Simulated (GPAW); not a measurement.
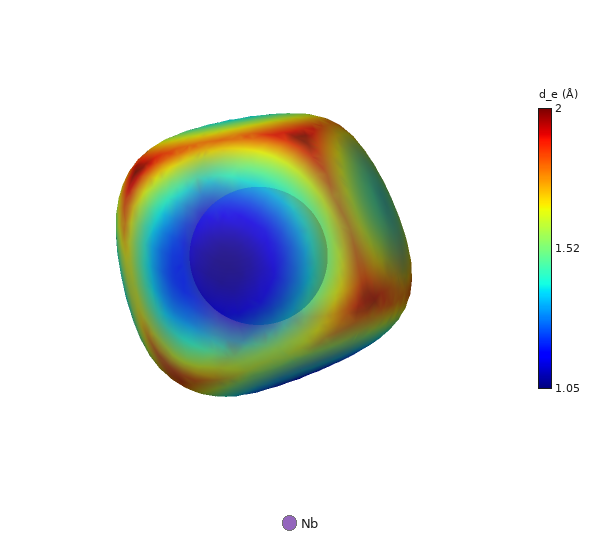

Hirshfeld surface computed for one Nb atom in Nb₂AsC in space group P6_3/mmc, coloured by d_e.

The surface is where the fragment's share of the procrystal density (the sum of the densities of spherically averaged neutral Hartree-Fock atoms) equals one half. d_i and d_e are the distances from the surface to the nearest nucleus inside and outside. From Rb on the atoms have core potentials, so only their outer electrons count.

The cell is taken from a cell listed in the Materials Project, as set up for an electronic-structure calculation.

```
Nb As C
1.0
     3.35724    0.00000    0.00000
    -1.67862    2.90746    0.00000
     0.00000    0.00000   11.93196
Nb As C
4 2 2
Cartesian
  0.0000 1.9383 1.1296
  1.6786 0.9692 7.0955
  1.6786 0.9692 10.8024
  0.0000 1.9383 4.8364
  0.0000 1.9383 8.9490
  1.6786 0.9692 2.9830
  0.0000 0.0000 0.0000
  0.0000 0.0000 5.9660
```

> What is the shortest distance from the fragment to an atom outside it?

Nb–C, 2.24 Å.

> How is the surface shared among contacts (nearest atom inside ··· nearest atom outside)?

Nb···C 60 %, Nb···As 39 %, Nb···Nb 1.2 %. The surface faces 6 neighbours with more than 2 % of its area each: 3 As + 3 C.

> Give the size and shape of the surface.

It encloses about 10.9 Å³, has an area of about 24 Å² and a globularity of 0.98 (1 for a sphere).

Timing: the PBE single point behind this (8 atoms in its input) took 4.2 min (wall time) on one thread of Arm Neoverse V2. The host was shared with other jobs.
